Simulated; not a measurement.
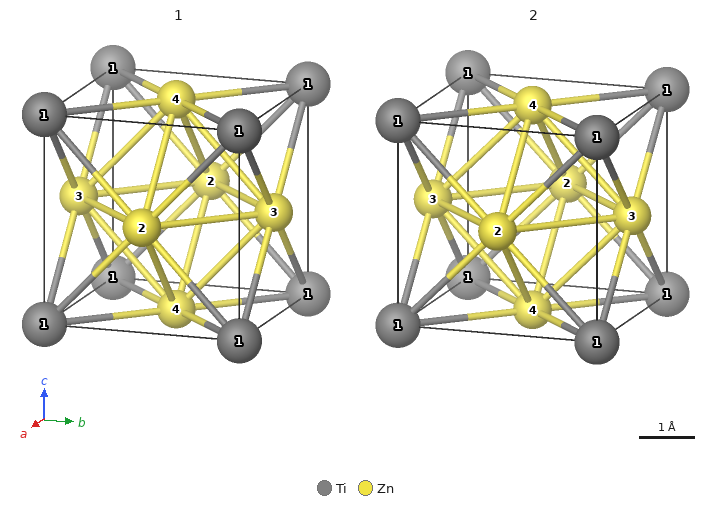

Two geometries of crystalline TiZn3 (set up in Pm-3m): one is the relaxed structure, the other was perturbed away from it. The picture is a ball-and-stick view of the cell of the calculation, seen slightly off an axis.

Method: DFT r2SCAN, scalar-relativistic, plane waves, PAW. Settings: plane-wave cutoff 500 eV; k-point mesh 14 × 14 × 14; occupations gaussian; smearing width 0.1 eV; no spin polarisation.

Question: Which is the distorted one, and what does the distortion cost?

Answer: Structure 1 is the perturbed one. Biaxial strain in the a–b plane, −2.0 %, is applied. The c axis and the atoms are relaxed. The energy rises by 3.8 meV per atom. Pressure: 0.0 GPa before, 1.9 GPa after. The principal stresses (compression positive) are 0.0 GPa along c and 2.9 GPa across it. Both are metals. Cell: a = b 3.879 → 3.801 Å (−2.0 %), c 3.879 → 3.975 Å (+2.5 %). Volume −1.6 %. No atom moves by more than 0.005 Å relative to the cell. Some distances before and after: Ti–Zn 2.743 → 2.688 to 2.750 Å, Zn–Zn 2.743 → 2.688 to 2.750 Å. The space group (tolerance 0.01 Å) goes from Pm-3m (No. 221) to P4/mmm (No. 123).

Wall-clock times with 4 atoms in the input, where recorded: r2SCAN single point, 61 s; r2SCAN cell relaxation, 13 min. They ran on one thread of Arm Neoverse N1. This isn't a like-for-like benchmark. The hosts were shared, and the program was a development build.
